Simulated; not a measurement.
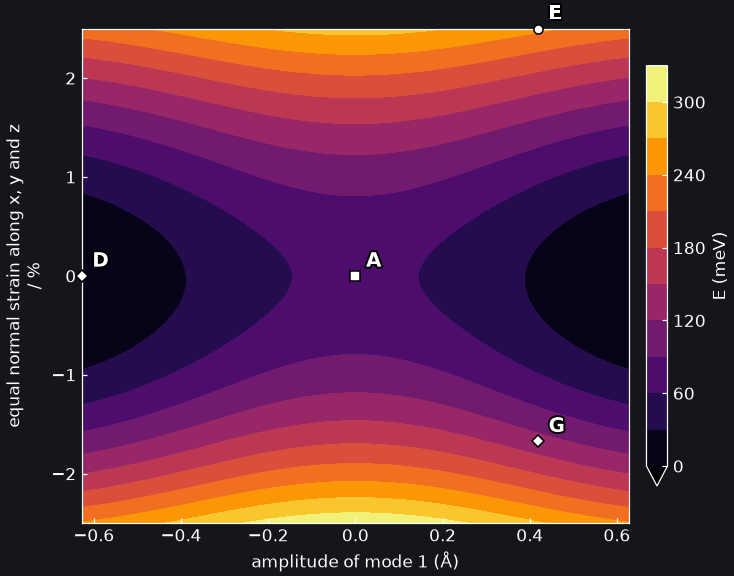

SnO₂ (P6_3/mmc, No. 194; 6 atoms in the cell). 
- The energy is mapped over a normal mode and a strain (zone-centre modes of the 6-atom cell of this scan) (x along [1 0 0], y along [1 2 0], z along [0 0 1] of the conventional cell).
- Coordinates scanned: (1) amplitude of mode 1 (23i cm⁻¹), largest displacement in the unstrained cell; (2) equal normal strain along x, y and z.
- Nothing is relaxed (the pattern is fixed in fractional coordinates).
- The grid has 7 × 7 points; 28 points were computed and 21 follow by symmetry.
- Points are written as (first, second).
- Energies: meV per cell, counted from the lowest grid point.
- Theory: DFT PBEsol+D3(BJ), scalar-relativistic, plane waves, PAW. Settings: cutoff 520 eV, k-mesh 12×12×4 in the order of the run's cell vectors, gaussian smearing 0.05 eV, no spin polarisation.

The picture shows filled contours, lettered points. Between grid points the surface is interpolated.

Rank the lettered points by energy, lowest first.

D (0 meV), A (66 meV), G (130 meV), E (246 meV).

What kind of point is each of A, G: minimum, saddle, maximum or slope?

A: saddle point; G: on a slope. (In these two coordinates alone; a stationary point may lie a little off the grid point.)

PAW datasets: the set soft_1.

The run behind this (6 atoms in its input) needed 16 min (wall time) on 2 threads of Arm Neoverse N1. Launch command: `dft run input.yaml --threads 2 --pin off --max-ram 4096MiB --backend cpu --events-out ev --progress --plain --runs-dir out`. The host was shared, so the time is rough. The program was a development build.
